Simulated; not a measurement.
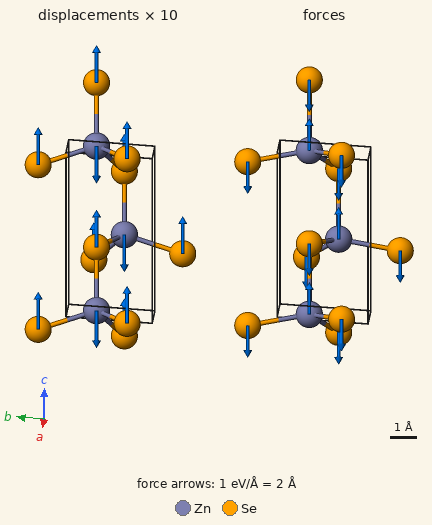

Left: a symmetric starting cell of ZnSe, with blue arrows for the displacements applied to it (without the part that the change of the cell carries along). Right: the displaced structure with the computed forces. Besides, the cell is strained by −0.5 % along c and +5.5 % across it (volume +10.8 %). The picture is a ball-and-stick view of the cell of the calculation, seen from a free direction.

These are results of DFT PBE, scalar-relativistic, plane waves, PAW, not measurements. (plane-wave cutoff 420 eV; k-point mesh 9 × 9 × 4; occupations gaussian; smearing width 0.02 eV; no spin polarisation)

Q: Describe the distortion and the response.

A: Atoms are displaced by 0.15 Å relative to the cell. No relaxation follows. The starting cell wasn't computed here and needn't be at equilibrium, so the pressure needn't be due to the change alone. Some distances before and after: Se–Zn 2.514 → 2.801 Å, Se–Zn 2.417 → 2.466 Å. The space group stays P6_3mc (No. 186). The pressure is −2.1 GPa (not all of it need come from the change, since the unchanged cell can be under pressure at this level too). The principal stresses (compression positive) are −1.7 GPa along c and −2.3 GPa across it. The largest forces, 0.64 eV/Å, act on Zn and Se. The forces point straight back along the displacements (cosine −1.00).

Run time: the PBE single point behind this (4 atoms in its input) needed 12 s of wall time on one thread (processor not recorded). Launch command: `dft run input.yaml --threads 1 --pin off --max-ram 1331MiB --backend cpu --events-out ev --progress --plain --runs-dir out`. The program was a development build.
